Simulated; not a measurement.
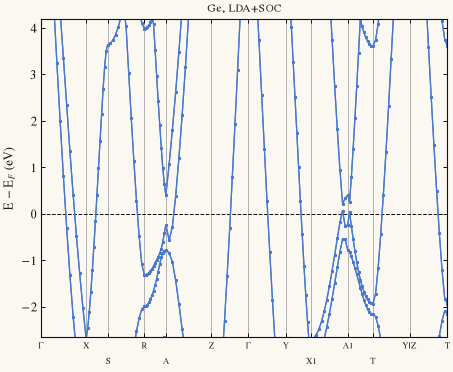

Band structure. Energies are counted from the Fermi level.

Calculation on Ge, space group Cmmm (No. 65), 1 atom in the primitive cell; a = 2.95 Å, b = 2.95 Å, c = 2.70 Å, α = 90.00°, β = 90.00°, γ = 123.51°.

Method: LDA, built-in PAW, spin-orbit coupling, no magnetisation, 8×8×7 k mesh, 420 eV cutoff, Fermi-Dirac smearing of 0.05 eV.

> Is there a gap at the Fermi level?

A metal: bands cross the Fermi level along this path.

> Which levels at A lie nearest to the Fermi level?

At A the nearest levels lie 0.23 eV below and 0.40 eV above the Fermi level.

The PAW data sets were made with another functional. The k mesh is thin for a metal, so its Fermi level is uncertain. The cell is at −6 GPa in this functional. This isn't the form of Ge at room conditions, which is diamond. Bands are joined in order of energy, so crossings between the computed points show as kinks or gaps. In reduced coordinates of the cell that was run, X is (0.322, 0.322, 0), S is (0, 0.5, 0), R is (0, 0.5, 0.5), A is (0.322, 0.322, 0.5), Z is (0, 0, 0.5), Y is (−0.5, 0.5, 0), X1 is (−0.322, 0.678, 0), A1 is (−0.322, 0.678, 0.5) and T is (−0.5, 0.5, 0.5).

Run time: the LDA band structure with spin-orbit coupling behind this took 11 s (wall time) on 2 threads of Arm Neoverse N1, with a peak memory of 0.42 GiB. The command was `dft run input.yaml --threads 2 --pin off --max-ram 5632MiB --backend cpu --events-out ev --progress --plain --runs-dir out`. The host was shared with other jobs. The program was a development build.
